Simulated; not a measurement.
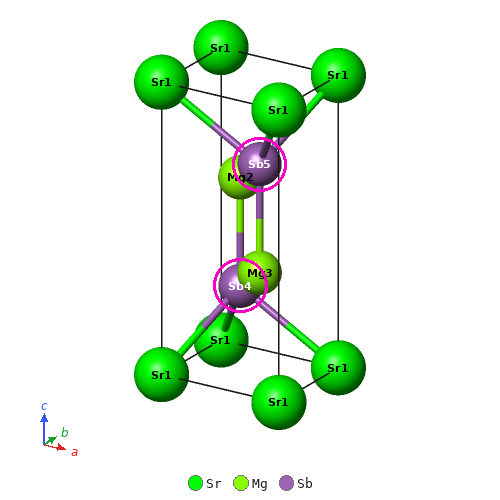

The system is SrMg₂Sb₂ (P-3m1, No. 164; 5 atoms in the cell); the picture shows the reference structure. The energy is mapped over a free internal coordinate and the cell. First axis: shift of Sb4 along [0 0 1] of the conventional cell, Cartesian (0 0 1), its symmetry partners moved as symmetry demands (measured in the relaxed cell). Second axis: volume per atom at fixed shape. Nothing is relaxed (all other coordinates fixed). The scan uses a 7 × 7 grid. Points are written as (first, second). Energies: meV/atom, counted from the lowest grid point. Theory: DFT PBE, scalar-relativistic, plane waves, PAW. Settings: cutoff 520 eV, k-mesh 9×9×4 in the order of the run's cell vectors, gaussian smearing 0.05 eV, no spin polarisation.

Its coordinates:

```
CELL_PARAMETERS angstrom
4.74669 0.00000 0.00000
-2.37334 4.11075 0.00000
0.00000 0.00000 7.87854
ATOMIC_POSITIONS crystal
Sr 0.00000 0.00000 0.00000
Mg 0.33333 0.66667 0.62752
Mg 0.66667 0.33333 0.37248
Sb 0.33333 0.66667 0.25626
Sb 0.66667 0.33333 0.74374
```

Range: shift of Sb4 along [0 0 1] of the conventional cell, Cartesian (0 0 1), its symmetry partners moved as symmetry demands (measured in the relaxed cell) from −0.250 to 0.250 Å; volume per atom at fixed shape from 26.44 to 35.05 Å³.

### What will the energy surface look like?

The lowest grid point is at (0.000 Å, 30.75 Å³). It is the only kind of minimum in the scanned range. The highest grid point, (0.250 Å, 26.44 Å³), lies 245 meV/atom above the lowest. Round the minimum the valley is somewhat tilted: raising the first coordinate shifts the best value of volume per atom at fixed shape upwards (coupling k₁₂/√(k₁₁k₂₂) about −0.2). The gap on the k-mesh is 1.0 eV at the lowest point and runs from 0.7 to 1.1 eV over the map.

```tsv
second ↓, first →	−0.250	−0.167	−0.083	0.000	0.083	0.167	0.250
35.05	140	101	74	59	58	72	104
33.62	107	68	41	28	30	48	85
32.18	84	44	18	8	13	36	79
30.75	73	33	9	0	9	37	87
29.31	78	38	15	9	22	57	114
27.88	103	64	42	39	57	98	165
26.44	154	115	95	96	120	169	245
```

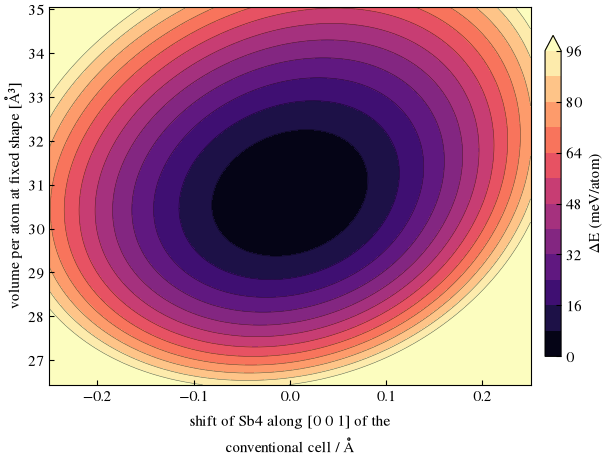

The picture shows filled contours, one colour for all values above the top of the scale. Between grid points the surface is interpolated.

Time for the 49 points that were run: 6.3 min on 1 thread of Intel(R) Xeon(R) 6975P-C (Granite Rapids), with other jobs on the host.
